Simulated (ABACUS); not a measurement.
# Density-of-states run, with input and output: Hg (part 2 of 2)

The same run, continued: Hg (P-1, 1 atom in the cell); Kohn-Sham DFT of a periodic cell, PBEsol with D3, spin-orbit coupling, PseudoDojo NC FR 0.4 PBEsol standard, no spin polarisation (ABACUS 3.10.1); cutoff 1360.57 eV, 9×9×9 k-mesh, fermi-dirac of 0.02 eV. The structure derives from a Materials Project entry. It belongs to a series of runs on one base structure; here: density of states on the converged density.

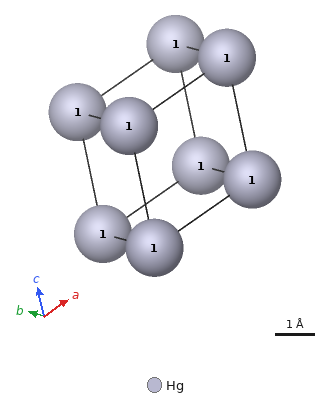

Figure 1. The structure as given in the input (spheres-only view of the reduced cell, seen slightly off an axis; atoms are numbered from 1 in the order of the input).

**What the program printed, continued**
```
 STATE ENERGY(eV) AND OCCUPATIONS    NSPIN == 4
 1/729 kpoint (Cartesian) = 0.0000 0.0000 0.0000 (775 pws)
       1       -102.539     0.00137174
       2       -102.539     0.00137174
       3       -63.4553     0.00137174
       4       -63.4553     0.00137174
       5       -45.8690     0.00137174
       6       -45.8690     0.00137174
       7       -45.8641     0.00137174
       8       -45.8641     0.00137174
       9        4.02276     0.00137174
      10        4.02276     0.00137174
      11        4.42338     0.00137174
      12        4.42338     0.00137174
      13        4.52345     0.00137174
      14        4.52345     0.00137174
      15        6.13646     0.00137174
      16        6.13646     0.00137174
      17        6.36697     0.00137174
      18        6.36697     0.00137174
      19        6.60823     0.00137174
      20        6.60823     0.00137174
      21        23.8373        0.00000
      22        23.8373        0.00000
      23        26.0647        0.00000
      24        26.0647        0.00000
      25        26.9468        0.00000
      26        26.9468        0.00000
      27        27.8040        0.00000
      28        27.8040        0.00000
      29        29.9620        0.00000
      30        29.9620        0.00000
      31        30.1952        0.00000
      32        30.1952        0.00000
      33        30.3006        0.00000
      34        30.3006        0.00000
      35        31.5046        0.00000
      36        31.5046        0.00000
      37        32.7484        0.00000
      38        32.7484        0.00000
      39        34.5882        0.00000
      40        34.5882        0.00000

 2/729 kpoint (Cartesian) = -0.024184 0.024203 0.022050 (774 pws)
       1       -102.539     0.00137174
       2       -102.539     0.00137174
       3       -63.4573     0.00137174
       4       -63.4573     0.00137174
       5       -45.8716     0.00137174
       6       -45.8716     0.00137174
       7       -45.8654     0.00137174
       8       -45.8654     0.00137174
       9        4.26951     0.00137174
      10        4.26951     0.00137174
      11        4.47118     0.00137174
      12        4.47118     0.00137174
      13        4.54648     0.00137174
      14        4.54648     0.00137174
      15        6.16455     0.00137174
      16        6.16455     0.00137174
      17        6.37476     0.00137174
      18        6.37476     0.00137174
      19        6.59626     0.00137174
      20        6.59626     0.00137174
      21        22.6285        0.00000
      22        22.6285        0.00000
      23        24.7401        0.00000
      24        24.7401        0.00000
      25        25.7163        0.00000
      26        25.7163        0.00000
      27        27.5145        0.00000
      28        27.5145        0.00000
      29        28.9661        0.00000
      30        28.9661        0.00000
      31        30.7598        0.00000
      32        30.7598        0.00000
      33        31.1474        0.00000
      34        31.1474        0.00000
      35        33.0233        0.00000
      36        33.0233        0.00000
      37        33.2901        0.00000
      38        33.2901        0.00000
      39        34.7444        0.00000
      40        34.7444        0.00000

 3/729 kpoint (Cartesian) = -0.048368 0.048406 0.044099 (778 pws)
       1       -102.539     0.00137174
       2       -102.539     0.00137174
       3       -63.4608     0.00137174
       4       -63.4608     0.00137174
       5       -45.8794     0.00137174
       6       -45.8794     0.00137174
       7       -45.8668     0.00137174
       8       -45.8668     0.00137174
       9        4.37979     0.00137174
      10        4.37979     0.00137174
      11        4.51145     0.00137174
      12        4.51145     0.00137174
      13        5.24443     0.00137174
      14        5.24443     0.00137174
      15        6.25055     0.00137174
      16        6.25055     0.00137174
      17        6.42297     0.00137174
      18        6.42297     0.00137174
      19        6.64806     0.00137174
      20        6.64806     0.00137174
      21        19.0614        0.00000
      22        19.0614        0.00000
      23        23.3015        0.00000
      24        23.3015        0.00000
      25        25.1374        0.00000
      26        25.1374        0.00000
      27        26.9666        0.00000
      28        26.9666        0.00000
      29        28.0123        0.00000
      30        28.0123        0.00000
      31        30.9948        0.00000
      32        30.9948        0.00000
      33        32.2152        0.00000
      34        32.2152        0.00000
      35        32.9002        0.00000
      36        32.9002        0.00000
      37        33.5376        0.00000
      38        33.5376        0.00000
      39        34.7872        0.00000
      40        34.7872        0.00000

 4/729 kpoint (Cartesian) = -0.072552 0.072609 0.066149 (778 pws)
       1       -102.539     0.00137174
       2       -102.539     0.00137174
       3       -63.4577     0.00137174
       4       -63.4577     0.00137174
       5       -45.8859     0.00137174
       6       -45.8859     0.00137174
       7       -45.8670     0.00137174
       8       -45.8670     0.00137174
       9        4.34416     0.00137174
      10        4.34416     0.00137174
      11        4.48658     0.00137174
      12        4.48658     0.00137174
      13        5.99129     0.00137174
      14        5.99129     0.00137174
      15        6.26604     0.00137174
      16        6.26604     0.00137174
      17        6.79499     0.00137174
      18        6.79499     0.00137174
      19        7.28637     0.00137174
      20        7.28637     0.00137174
      21        15.4276    8.09450e-81
      22        15.4276    8.09450e-81
      23        22.1232        0.00000
      24        22.1232        0.00000
      25        24.7229        0.00000
      26        24.7229        0.00000
      27        26.4520        0.00000
      28        26.4520        0.00000
      29        27.9049        0.00000
      30        27.9049        0.00000
      31        29.7692        0.00000
      32        29.7692        0.00000
      33        31.8416        0.00000
      34        31.8416        0.00000
      35        33.8174        0.00000
      36        33.8174        0.00000
      37        35.2516        0.00000
      38        35.2516        0.00000
      39        36.4223        0.00000
      40        36.4223        0.00000

 5/729 kpoint (Cartesian) = -0.096736 0.096812 0.088198 (774 pws)
       1       -102.539     0.00137174
       2       -102.539     0.00137174
       3       -63.4227     0.00137174
       4       -63.4227     0.00137174
       5       -45.8744     0.00137174
       6       -45.8744     0.00137174
       7       -45.8649     0.00137174
       8       -45.8649     0.00137174
       9        4.29893     0.00137174
      10        4.29893     0.00137174
      11        4.46156     0.00137174
      12        4.46156     0.00137174
      13        6.03198     0.00137174
      14        6.03198     0.00137174
      15        6.39672     0.00137174
      16        6.39672     0.00137174
      17        6.92707     0.00137174
      18        6.92707     0.00137174
      19        9.33906     0.00137174
      20        9.33906     0.00137174
      21        12.2550    6.30286e-12
      22        12.2550    6.30286e-12
      23        21.4406        0.00000
      24        21.4406        0.00000
      25        24.5120        0.00000
      26        24.5120        0.00000
      27        26.2442        0.00000
      28        26.2442        0.00000
      29        28.0149        0.00000
      30        28.0149        0.00000
      31        29.1126        0.00000
      32        29.1126        0.00000
      33        31.1701        0.00000
      34        31.1701        0.00000
      35        35.7084        0.00000
      36        35.7084        0.00000
      37        37.1903        0.00000
      38        37.1903        0.00000
      39        39.6654        0.00000
      40        39.6654        0.00000

 6/729 kpoint (Cartesian) = -0.12092 0.12101 0.11025 (776 pws)
       1       -102.539     0.00137174
       2       -102.539     0.00137174
       3       -63.4227     0.00137174
       4       -63.4227     0.00137174
       5       -45.8744     0.00137174
       6       -45.8744     0.00137174
       7       -45.8649     0.00137174
       8       -45.8649     0.00137174
       9        4.29893     0.00137174
      10        4.29893     0.00137174
      11        4.46156     0.00137174
      12        4.46156     0.00137174
      13        6.03198     0.00137174
      14        6.03198     0.00137174
      15        6.39672     0.00137174
      16        6.39672     0.00137174
      17        6.92707     0.00137174
      18        6.92707     0.00137174
      19        9.33906     0.00137174
      20        9.33906     0.00137174
      21        12.2550    6.30286e-12
      22        12.2550    6.30286e-12
      23        21.4406        0.00000
      24        21.4406        0.00000
      25        24.5120        0.00000
      26        24.5120        0.00000
      27        26.2442        0.00000
      28        26.2442        0.00000
      29        28.0149        0.00000
      30        28.0149        0.00000
      31        29.1126        0.00000
      32        29.1126        0.00000
      33        31.1701        0.00000
      34        31.1701        0.00000
      35        35.7084        0.00000
      36        35.7084        0.00000
      37        37.1903        0.00000
      38        37.1903        0.00000
      39        39.6654        0.00000
      40        39.6654        0.00000

[... levels at 723 further k points ...]

 --------------------------------------------
 !FINAL_ETOT_IS -4535.811532901633 eV
 --------------------------------------------

 OUTPUT DOS FILE IN: OUT.Hg/DOS1
                    min state energy (eV) = -103.2692023474814
                    max state energy (eV) = 44.14487414541716
               delta energy interval (eV) = 0.02000000000000000
                          number of bands = 40
                        sum up the states = 40.00000000000095
 Fermi energy is 0.8725042444352273 Rydberg
```

**Standard output**
```
ABACUS v3.10.1

               Atomic-orbital Based Ab-initio Computation at UStc

%%%%%%%%%%%%%%%%%%%%%%%%%%%%%%%%%%%%%%%%%%%%%%%%%%%%%%%%%%%%%%%%%%%%%%%%%%%%%%%%%%%%%%%%%%%%%%%%%%%%%%%%%
 Warning: the number of valence electrons in pseudopotential > 12 for Hg: [Xe] 4f14 5d10 6s2
 Pseudopotentials with additional electrons can yield (more) accurate outcomes, but may be less efficient.
 If you're confident that your chosen pseudopotential is appropriate, you can safely ignore this warning.
%%%%%%%%%%%%%%%%%%%%%%%%%%%%%%%%%%%%%%%%%%%%%%%%%%%%%%%%%%%%%%%%%%%%%%%%%%%%%%%%%%%%%%%%%%%%%%%%%%%%%%%%%

 UNIFORM GRID DIM        : 45 * 45 * 40
 UNIFORM GRID DIM(BIG)   : 9 * 9 * 8
 ---------------------------------------------------------
 ---------------------------------------------------------
 SPIN    KPOINTS         PROCESSORS  THREADS     NBASE
 4       729             4           4           52
 ---------------------------------------------------------
 Use Systematically Improvable Atomic bases
 ---------------------------------------------------------
 ELEMENT ORBITALS        NBASE       NATOM       XC
 Hg      3s2p2d1f-7au    26          1
 ---------------------------------------------------------
 Initial plane wave basis and FFT box
 ---------------------------------------------------------
 -------------------------------------------
 NONSELF-CONSISTENT :
 -------------------------------------------
 START CHARGE      : file
 ITER     TMAGX      TMAGY      TMAGZ       AMAG        ETOT/eV          EDIFF/eV         DRHO     TIME/s
 GE1     -9.52e-14  -2.55e-14   3.68e-14   2.49e-13  -4.53581153e+03   0.00000000e+00   0.0000e+00   1.77
```

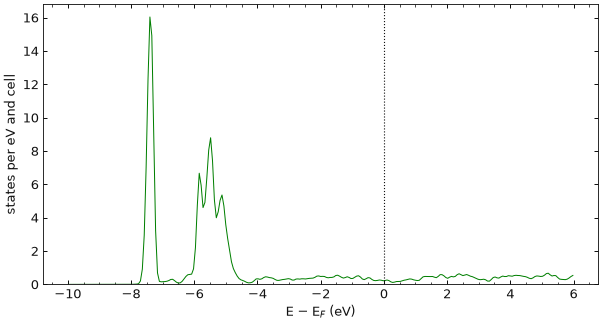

Figure 2. Density of states from the levels on the mesh of the run, whose fine structure reflects that mesh, with energies from the Fermi level of the run. At the top of the window the curve may fall because the computed bands end.

This output came from the following input.

**Input**
```
INPUT_PARAMETERS
suffix              Hg
calculation         nscf
basis_type          lcao
pseudo_dir          ./
orbital_dir         ./
symmetry            0
dft_functional      pbesol
ecutwfc             100.0
pseudo_rcut         10
nspin               4
nbands              40
ks_solver           genelpa
smearing_method     fd
smearing_sigma      0.00146997
scf_thr             1e-07
scf_nmax            100
mixing_type         broyden
mixing_beta         0.4
noncolin            0
lspinorb            1
vdw_method          d3_0
init_chg            file
out_dos             2
dos_sigma           0.07
dos_edelta_ev       0.02
```

**File STRU**
```
ATOMIC_SPECIES
Hg 200.5920 Hg.upf

NUMERICAL_ORBITAL
Hg_confined-atom_7au_3s2p2d1f.orb

LATTICE_CONSTANT
1.8897261246

LATTICE_VECTORS
0.0480340600 2.2784889700 2.5908180500
2.4057747100 -0.0019307600 2.6407828700
2.3209572900 2.2436363700 0.0828866600

ATOMIC_POSITIONS
Direct

Hg
0.0
1
0.0000000000 0.0000000000 0.0000000000 1 1 1
```

**File KPT**
```
K_POINTS
0
Gamma
9 9 9 0 0 0
```

Command:
```bash
OMP_NUM_THREADS=1 mpirun -np 4 abacus > log
```

**Key numbers**

- outcome: converged
- space group (tolerance 0.01 Å): P-1 (2)
- electrons treated: 20
- Fermi energy of the self-consistent step: 11.871 eV
- gap on the k-point mesh: none (metallic)
- hardware: 4 threads of INTEL XEON PLATINUM @ 2.10GHz (Emerald Rapids), 24 GiB of memory available, shared host
- wall time: 7.7 s (CPU time 31 s)
- peak memory: 0.6 GiB

**Notes**

Points of doubt noted for this run: home made orbitals.
